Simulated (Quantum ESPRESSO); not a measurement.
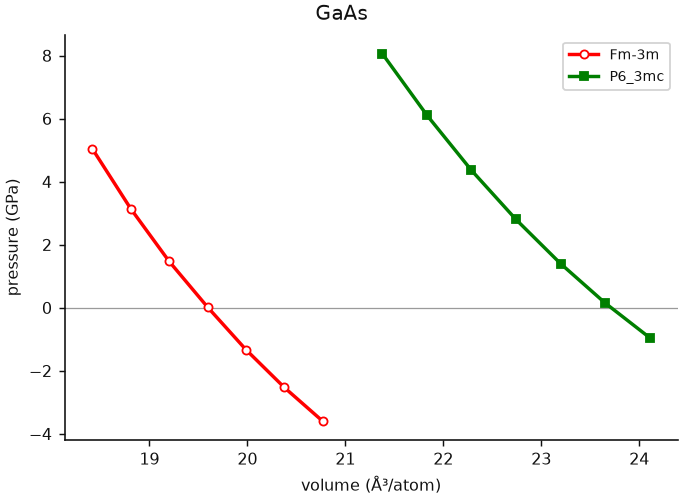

The picture above shows the pressure against volume, with one curve for each structure, for GaAs.

Computed with Quantum ESPRESSO 7.5: plane-wave DFT, no spin polarisation; energies at scaled volumes of the given cell, shape and fractions fixed, counted from the fit's minimum, third-order Birch-Murnaghan fit. Level: PBE.

| setting | value |
| --- | --- |
| occupations | Fermi–Dirac |
| smearing width | 0.05 eV |
| potentials | SSSP 1.3 efficiency PBE |
| wave cutoff | 952.4 eV |
| density cutoff | 7619 eV |

Settings that differ: Fm-3m: k mesh 9×9×9; P6_3mc: k mesh 8×8×4.

Tabulate the plotted points.

Fm-3m:
```tsv
volume (Å³/atom)	pressure (GPa)
18.42	5.04
18.81	3.14
19.20	1.47
19.59	0.02
19.99	-1.33
20.38	-2.53
20.77	-3.60
```

P6_3mc:
```tsv
volume (Å³/atom)	pressure (GPa)
21.38	8.06
21.83	6.11
22.29	4.36
22.74	2.80
23.20	1.40
23.65	0.15
24.11	-0.95
```

Run times: of two timed runs behind this (PBE equation of state; inputs of 2 to 4 atoms), the shorter needed 6.5 min of wall time and the longer 22 min, on one thread of Arm Neoverse V1. Launch command: `OMP_NUM_THREADS=1 pw.x -in pw.in > pw.out`. The hosts were shared with other jobs, which can slow a run.
